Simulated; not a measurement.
Geometry relaxation, with input and output: Eu4Al7Ge8 (part 1 of 4)

The run: geometry relaxation of Eu4Al7Ge8 (defect cell, 19 atoms in the cell). Method and program: DFT PBE, scalar-relativistic, plane waves, PAW, spin-polarised.

The structure derives from an entry of the Crystallography Open Database. It belongs to a series of runs on one base structure; here: V_Al, charge +0, atoms relaxed at the host's cell. Figures and captions count atoms from 1; the log counts them from 0 in places.

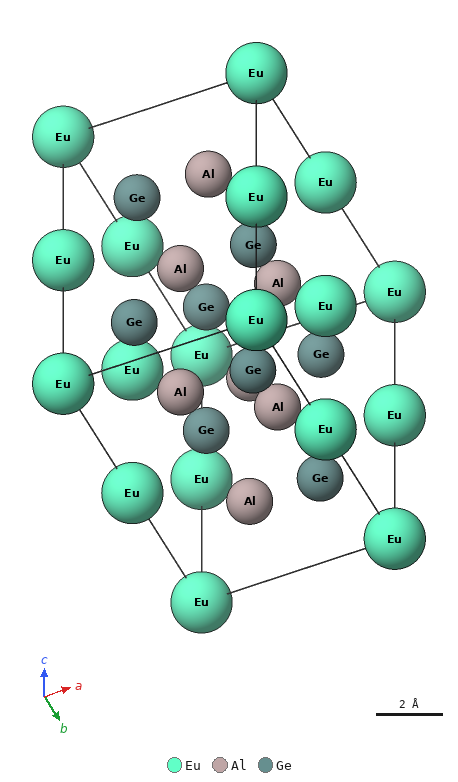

The starting structure (spheres-only view of the cell of the calculation, seen at an oblique angle). An atom can appear more than once, as a periodic image.

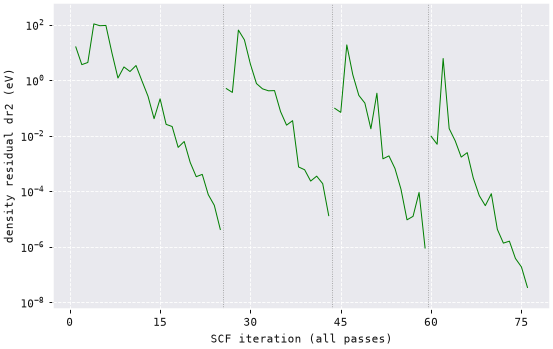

Convergence of the self-consistent field: density residual dr2 against the SCF iteration. The dotted lines part the SCF passes of the relaxation: geometry steps, rejected trials and re-solves on a re-selected basis. The passes take 25, 18, 16 and 17 iterations.

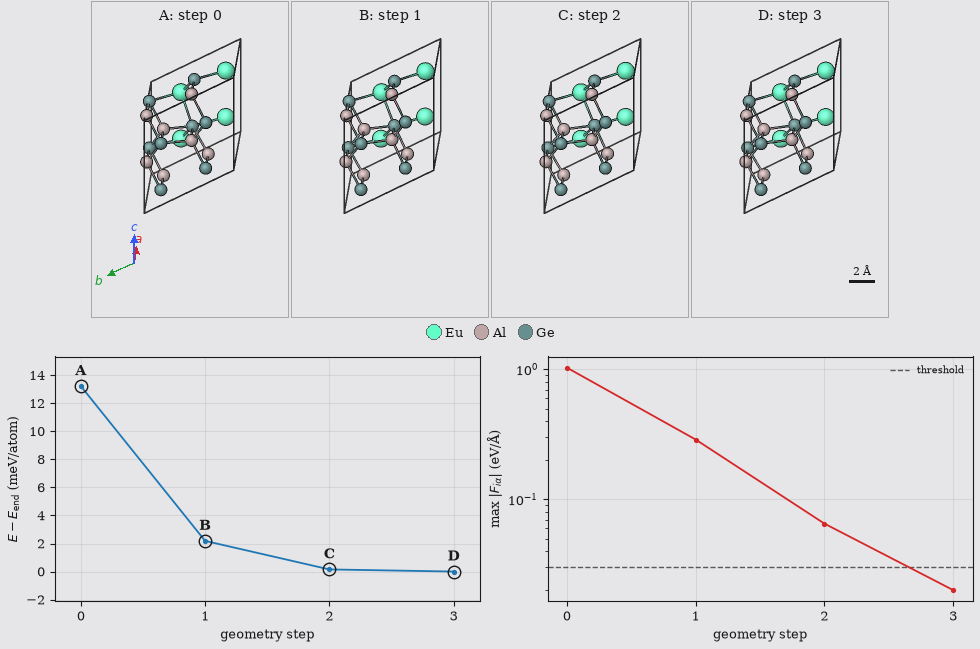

Frames of the relaxation (ball-and-stick view of the cell of the calculation (origin shifted), seen at an oblique angle) above the curves, on which the letters mark them (the first geometry is step 0 here and step 1 in the log).

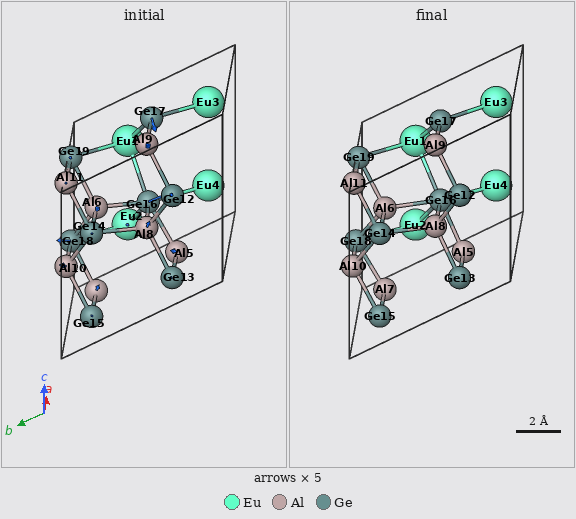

Before (left) and after (right) the relaxation, at one scale (ball-and-stick view of the cell of the calculation (origin shifted), seen at an oblique angle). The blue arrows give the displacements, magnified 5 times. Over 3 geometry steps the energy falls by 13.2 meV per atom. Largest force component: 1 eV/Å at the start, 0.02 eV/Å at the end. The atom that moves furthest is Ge16 (0.21 Å). By element the largest moves are Ge 0.21 Å, Al 0.08 Å, Eu 0.03 Å. The lattice vectors keep their values. Among the contacts that change: Eu4–Ge16 3.231 → 3.065 Å, Al6–Ge16 2.424 → 2.587 Å, Al9–Ge17 2.693 → 2.561 Å, Eu2–Ge17 3.060 → 3.191 Å. Among the angles that change: Ge16–Al5–Ge17 110.2° → 119.7°, Ge17–Al7–Ge18 111.6° → 119.6°, Al5–Ge16–Al6 114.3° → 106.7°. (Atoms are counted from 1 in the order of the input.)

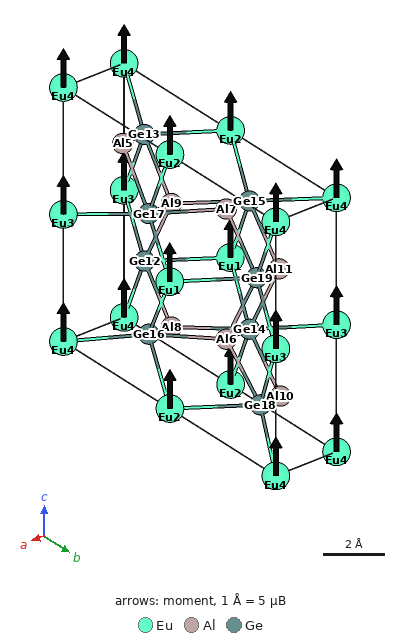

Magnetic moments of the sites as black arrows (ball-and-stick view of the cell of the calculation, seen slightly off an axis; atoms are numbered from 1 in the order of the input); small moments hardly show. The run is collinear, so the axis drawn is arbitrary. Site moments: Eu2 (6.68 μB); Eu1, Eu3, Eu4 (6.65 μB). They are counted near the atoms and needn't add up to the moment of the cell.

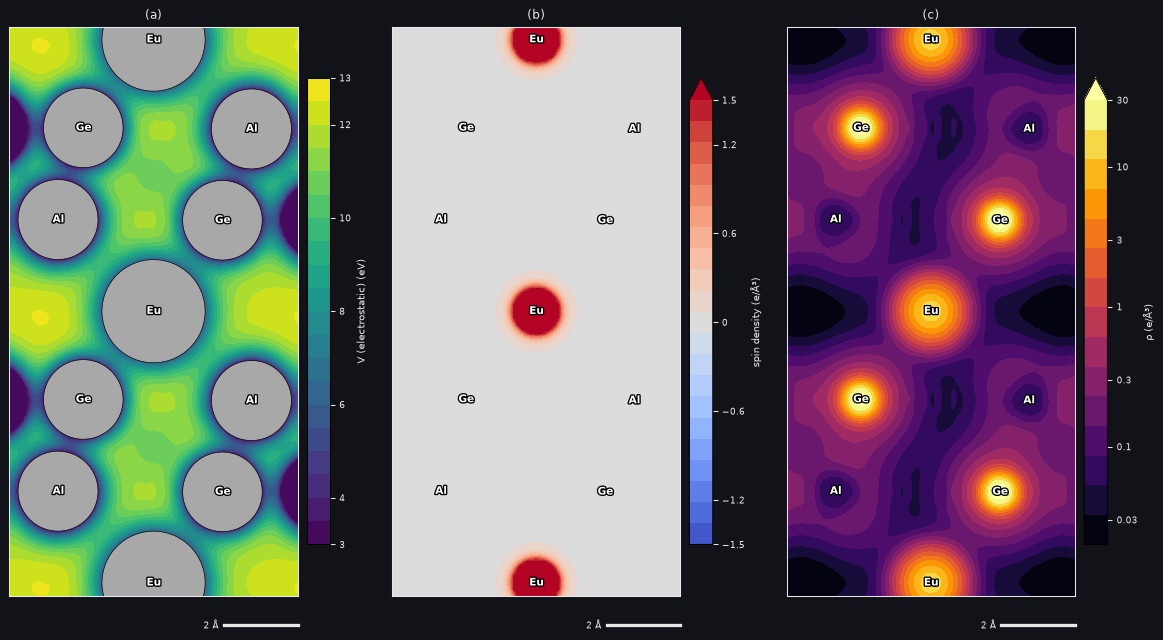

(a) electrostatic potential energy of an electron; (b) spin density (up minus down); (c) valence electron density on the (011) plane of the calculation cell. Grey discs, where drawn, cover atomic cores. Atoms in the plane: Eu, Al and Ge. Al–Ge (2.60 Å): ρ is about 0.34 e/Å³ halfway. Eu–Ge (3.10 Å): the density is about 0.17 e/Å³ at the midpoint. Away from the nuclei the density in this plane falls to 0.02 e/Å³ at its lowest. The cell of the calculation (19 atoms) carries 27.2 μB net. Outside the cores the potential energy rises away from the atoms and is highest about 2.5 Å from the nearest atoms; outside the discs it spans about 9 eV, and its zero is arbitrary. The plotted fields are those of the smooth pseudo-waves, so they aren't physical inside the PAW spheres.

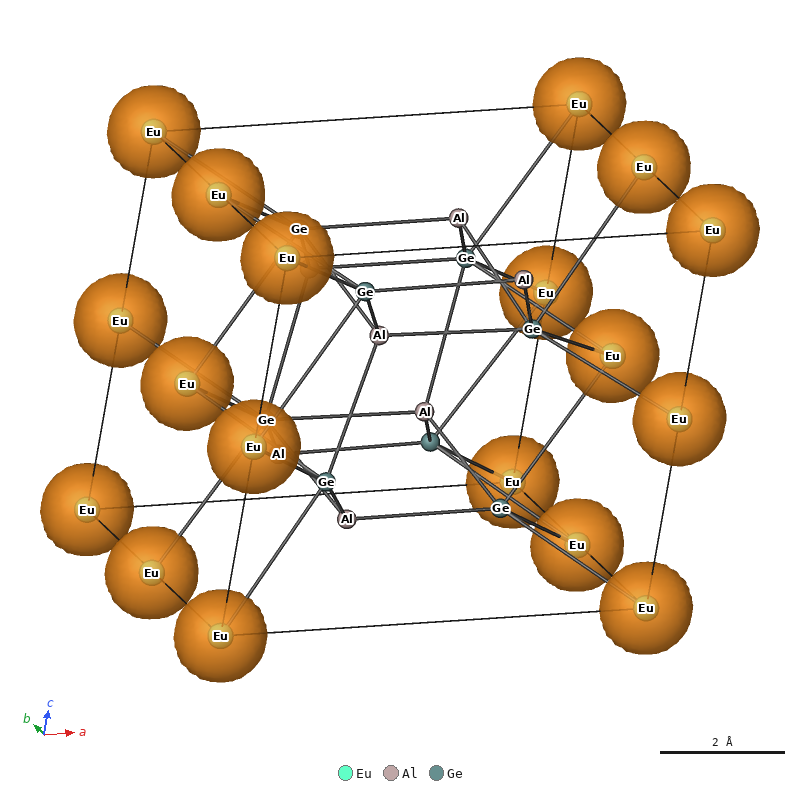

Isosurfaces of the spin density at +0.6 (orange) and −0.6 e/Å³ (purple), seen slightly off an axis. Sticks mark near contacts. The outline is the calculation cell. The cell of the calculation (19 atoms) carries 27.2 μB net. Only one sign reaches the isovalue.

The input that produced these results follows, with the program's output.

The input
```yaml
crystal:
  lattice:
    - [0.0, 0.0, 7.1244790645]
    - [8.5134399437, -5.8e-09, 0.0]
    - [-4.2567199668, 7.3728552677, 0.0]
  atoms:
    - { symbol: Eu, position: [0.0, 0.5, 0.5], spin: 7.39 }
    - { symbol: Eu, position: [0.0, 0.5, 0.0], spin: 7.39 }
    - { symbol: Eu, position: [0.0, 0.0, 0.5], spin: 7.39 }
    - { symbol: Eu, position: [0.0, 0.0, 0.0], spin: 7.39 }
    - { symbol: Al, position: [0.6317183417, 0.1666666667, 0.8333333333] }
    - { symbol: Al, position: [0.6317183417, 0.6666666667, 0.3333333333] }
    - { symbol: Al, position: [0.6317183417, 0.6666666667, 0.8333333333] }
    - { symbol: Al, position: [0.3682816583, 0.3333333333, 0.1666666667] }
    - { symbol: Al, position: [0.3682816583, 0.3333333333, 0.6666666667] }
    - { symbol: Al, position: [0.3682816583, 0.8333333333, 0.1666666667] }
    - { symbol: Al, position: [0.3682816583, 0.8333333333, 0.6666666667] }
    - { symbol: Ge, position: [0.2506978701, 0.1637050727, 0.3285045002] }
    - { symbol: Ge, position: [0.2628183976, 0.1666666667, 0.8333333333] }
    - { symbol: Ge, position: [0.2628183976, 0.6666666667, 0.3333333333] }
    - { symbol: Ge, position: [0.2628183976, 0.6666666667, 0.8333333333] }
    - { symbol: Ge, position: [0.7295159162, 0.3517991935, 0.1783976021] }
    - { symbol: Ge, position: [0.7463237085, 0.3322336957, 0.6650475837] }
    - { symbol: Ge, position: [0.7336992823, 0.8322113988, 0.1651611201] }
    - { symbol: Ge, position: [0.7371816024, 0.8333333333, 0.6666666667] }
basis:
  ecutwfc: 420
  xc_grid: 2
kpoints:
  mp_grid: { grid: [3, 3, 3], shift: [0.0, 0.0, 0.0] }
hamiltonian:
  xc: pbe
scf:
  occupations: { method: gaussian, width: 0.05 }
  lower_state_search: "off"
output:
  forces: true
  stress: false
  eigenvalues: true
  populations: true
  hubbard: { sites: [{ species: Eu, l: f }] }
  write_density: true
  write_potential: true
  elf: true
  volumetric_format: npy
magnetization:
  spin_polarized: true
relax:
  adjacent_minimum: "off"
  f_tol: 0.03
  max_steps: 40
```

Command:
```bash
dft run input.yaml --threads 8 --pin off --max-ram 14336MiB --backend cpu --events-out ev --progress --plain --runs-dir out
```

What the program printed
```
Eu: projections on atomic orbitals take those of the free atom [Kr 4d10] 4f7 5s2 5p6 5d0 6s2, of charge +0.00 (hamiltonian.pseudopotentials.projection_atoms); the dataset's partial waves leave at most 1.0e-3 of an orbital's norm unspanned inside its sphere
Engine: dft, x86_64-unknown-linux-gnu
Pseudopotentials: kind: paw
Pseudopotential: Eu, paw, valence charge 17, recommended cutoff 420 eV (normal), Eu.paw
Pseudopotential: Al, paw, valence charge 3, recommended cutoff 420 eV (normal), Al.paw
Pseudopotential: Ge, paw, valence charge 14, recommended cutoff 420 eV (normal), Ge.paw
Functional definition: PBE
  parameter kappa = 0.804
  parameter beta = 0.06672455060314922
  exchange = pbe_x(kappa = kappa, mu = beta*pi^2/3)
  correlation = pbe_c(beta = beta)
Crystal: 19 atoms, lattice volume = 447.192 Å³
Basis set: ecut = 420 eV, 8789 PW (Γ), exchange–correlation on 96×120×120 points (8 copies of the dense FFT grid, shifted against one another)
Bands: 139, of which v1, the nominal top of the filled ones, is band 101 counted from 1 (100 counted from 0)
Symmetry: 1 space group operations
Space group: P1 (ITA 1), of the structure as read, at distance tolerance 7.6e-5 Å
Magnetic group: BNS 1.1 (UNI 1), of the structure as read, at distance tolerance 7.6e-5 Å
k-points: 14 of 27 (time reversal used)
Non-local potential: Eu, projectors of the file, l = 0: 3, l = 1: 2, l = 2: 2, l = 3: 3
Non-local potential: Al, projectors of the file, l = 0: 2, l = 1: 2, l = 2: 1
Non-local potential: Ge, projectors of the file, l = 0: 2, l = 1: 2, l = 2: 3, l = 3: 1
PAW form: soft (Blöchl's): semilocal exchange-correlation on the pseudo side does not see the compensation charge
PAW one-centre angular grid: Eu, 590 points (default); XC on 64 Gauss nodes
PAW one-centre angular grid: Al, 110 points (default); XC on 64 Gauss nodes
PAW one-centre angular grid: Ge, 590 points (default); XC on 64 Gauss nodes
Initial density: superposition of atomic densities (chi_scale 0.1, normalization cell)
Starting moments: Σ|m| = 29.56 μB on 4 of 19 sites
Initial wavefunctions: pseudopotential atomic-orbital guess
Functional: x = pbe(κ = 0.804, μ = 0.2195149727645171), c = pbe(β = 0.06672455060314922)
```

The PBE relaxation behind this (19 atoms in its input) needed 3.4 min on 8 threads of Intel Xeon Platinum 8259CL (Skylake/Cascade Lake), with a peak memory of 3.3 GiB. The machine was shared with other jobs. The program was a development build.
